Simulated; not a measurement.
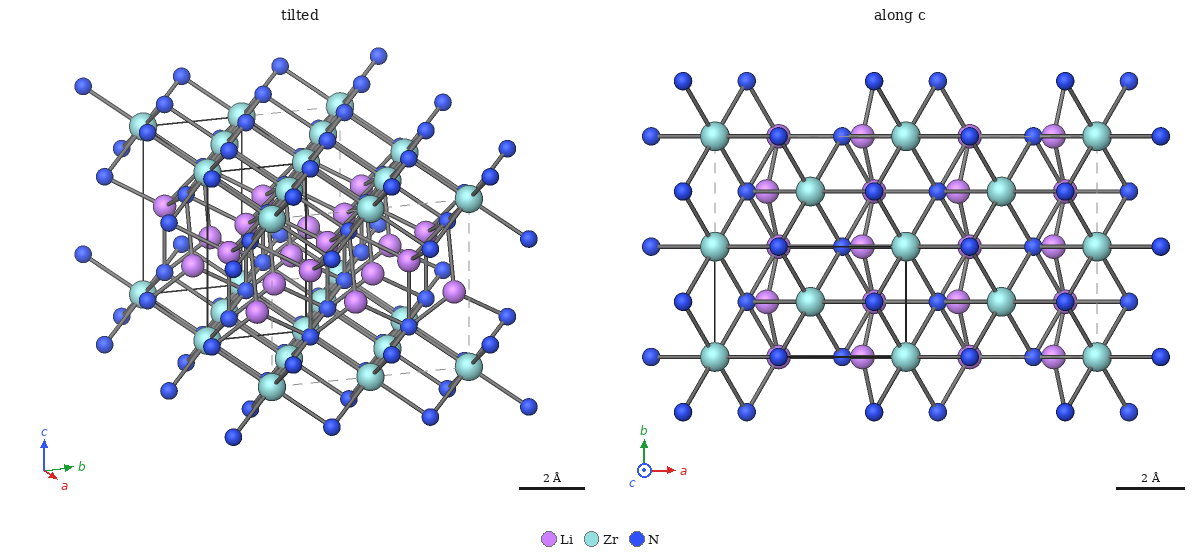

This ball-and-stick model is shown slightly off an axis and along the c axis. A block of 2×2×1 cells is shown, with one conventional unit cell in solid outline. A few atoms beyond the faces are included.

Li$_{2}$ZrN$_{2}$, space group Cm (No. 8), a = 5.68 Å, b = 3.28 Å, c = 5.43 Å, α = 90.00°, β = 90.00°, γ = 90.00°.

Calculation details: DFT PBE, scalar-relativistic, plane waves, PAW; a cutoff energy of 420 eV, k-points about 0.25 Å⁻¹ apart, Gaussian smearing of 0.05 eV, no spin polarisation.

Question: How large a gap does the method give, if there is one?

Answer: A semiconductor at this level, with a gap of 1.29 eV on the k-mesh (the true edges may lie between mesh points, so the gap can be somewhat smaller).

Question: Under what pressure is the structure?

Answer: The computed pressure is 4.7 GPa (compressed: it would expand). The stress isn't hydrostatic: its largest component is 7.5 GPa in size.

Starting structure: a structure listed in the Materials Project. The cell was then strained or its atoms displaced on purpose. It was run through an electronic-structure code as a DFT input.

At this level of theory the cell isn't at rest (compressed, at 5 GPa and force components up to 1.6 eV/Å), so its distances can differ from those at equilibrium, the more so the softer the solid.

The PBE single point behind this (5 atoms in its input) took 11 s on one thread (processor not recorded). The program was a development build.
